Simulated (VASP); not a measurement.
System: InSe, space group R3m, 4 atoms in the primitive cell. The cell is scaled at fixed shape and fractional positions. At 27.85 Å³/atom, a = 3.975 Å, c = 24.420 Å (hexagonal axes). VASP 6.6.1; LDA, VASP PAW LDA potentials, release 64 (In_d, Se), no spin polarisation, no spin-orbit coupling, 8×8×8 k mesh, 520 eV cutoff, Gaussian smearing of 0.02 eV.

At 0.0 GPa the lowest conduction levels at the points plotted lie 0.21 eV (Z), 0.92 eV (F), 0.92 eV (L) and 1.71 eV (Γ) above the valence top at Z.

> How does each level move from −2.0 GPa to 2.5 GPa?

Z rises by 0.20 eV, F rises by 0.03 eV, L falls by 0.09 eV and Γ rises by 0.17 eV. Straight lines through the points have slopes of +43 at Z, +5 at F, −19 at L and +36 at Γ (meV per GPa). The lowest is the one at Z, over the whole range, so among these points the gap stays direct.

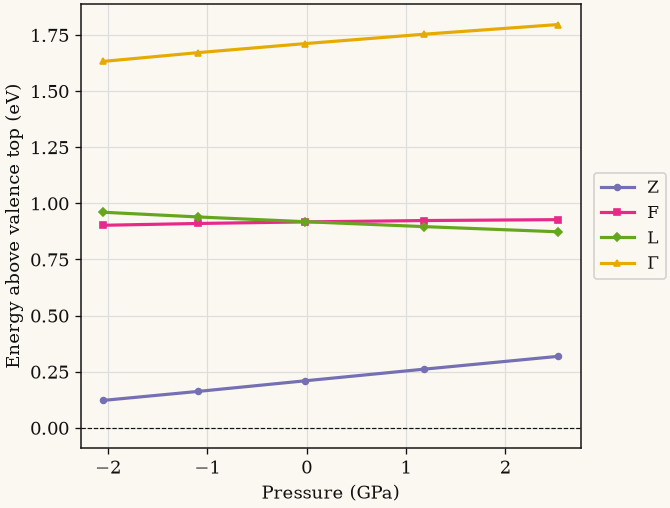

Lowest conduction level at each named k point, counted from the valence-band top at Z. In reduced coordinates of the cell that was run, Z is (0.5, 0.5, 0.5), F is (0.5, 0.5, 0) and L is (0.5, 0, 0).

```csv
pressure,Z (eV),F (eV),L (eV),Γ (eV),volume (Å³/atom)
−2.0 GPa,0.12,0.90,0.96,1.63,28.96
−1.1 GPa,0.16,0.91,0.94,1.67,28.40
0.0 GPa,0.21,0.92,0.92,1.71,27.85
1.2 GPa,0.26,0.92,0.90,1.75,27.29
2.5 GPa,0.32,0.93,0.87,1.80,26.73
```

Spin-orbit coupling is left out, which matters for In and Se. LDA, GGA and most meta-GGA functionals understate gaps.

Time and hardware: 5 timed runs behind this (LDA equation of state; inputs of 4 atoms) took 2.1 to 2.4 min of wall time each (median 2.3 min), on 2 MPI ranks of Intel Xeon 6975P-C (Granite Rapids). Launch command: `mpirun -np 2 vasp_std > vasp.out`. The hosts were shared with other jobs, which can slow a run.
